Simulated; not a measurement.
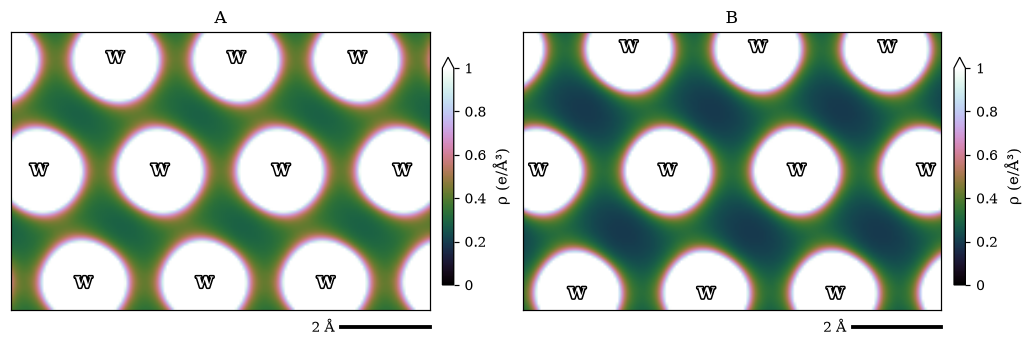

W. The valence pseudo-density of two cells that differ in size and shape, on the (001) plane of each (indices in the axes of the calculation cell), at one length scale and on one colour scale: B has 19.0 Å³ an atom and A 15.6.

Space group I4/mmm.

These are results of DFT r2SCAN, scalar-relativistic, plane waves, PAW, not measurements.

The larger cell:

```cif
data_structure
_symmetry_space_group_name_H-M 'P 1'
_symmetry_Int_Tables_number 1
_cell_length_a 2.9146
_cell_length_b 2.9146
_cell_length_c 2.9146
_cell_angle_alpha 110.506
_cell_angle_beta 110.506
_cell_angle_gamma 107.420
_cell_volume 19.04
loop_
_atom_site_label
_atom_site_type_symbol
_atom_site_fract_x
_atom_site_fract_y
_atom_site_fract_z
_atom_site_occupancy
W1 W 0.00000 0.00000 0.00000 1
```

The smaller cell: a = 2.730 Å, b = 2.730 Å, c = 2.730 Å, α = 108.39°, β = 108.39°, γ = 111.66°.

What changes from the larger cell to the smaller?

Answer. From the larger cell to the smaller, the shortest W–W contact goes from 2.91 to 2.73 Å, and the density at its midpoint from 0.33 to 0.42 e/Å³; the pressure goes from −39 to 6 GPa.

Two timed runs behind this (r2SCAN single point) needed 14 s of wall time each, on one thread of AMD EPYC 7R43 (Zen 3). Launch command: `dft run input.yaml --threads 1 --pin off --max-ram 2560MiB --backend cpu --events-out ev --progress --plain --runs-dir out`. The hosts were shared, so the times are rough. The program was a development build.
